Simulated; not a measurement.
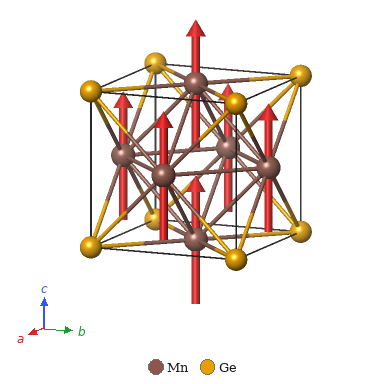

A ball-and-stick picture of a crystal structure, seen slightly off an axis. The edges of the simulation cell are marked. Arrows are the site magnetic moments above 0.25 μB; longer means larger, and red and blue are up and down (without spin-orbit coupling the axis itself is arbitrary).

This is the state reached for Mn3Ge. Method used: unnamed code, DFT PBE, scalar-relativistic, plane waves, PAW. It ran with plane waves up to 420 eV, Brillouin-zone sampling on a 12×12×12 mesh, Gaussian smearing of 0.1 eV, collinear spins.

Q: What order do the moments form, and how large are they?

A: Ferromagnetic (within this cell). Site moments: 3 Mn +1.7 μB. The net spin moment of the whole cell is 5.1 μB.

The cell started as a structure as deposited in the Crystallography Open Database. The cell was then strained or its atoms displaced on purpose. It went into a calculation with the program.

At this level of theory the cell isn't at rest (compressed, at 6 GPa), so its distances can differ from those at equilibrium, the more so the softer the solid, and its magnetic state may change on relaxation.

The PBE single point behind this (4 atoms in its input) took 28 s of wall time on one thread of Arm Neoverse V2. Launch command: `dft run input.yaml --threads 1 --pin off --max-ram 2560MiB --backend cpu --events-out ev --progress --plain --runs-dir out`. The host was shared, and the program was a development build.
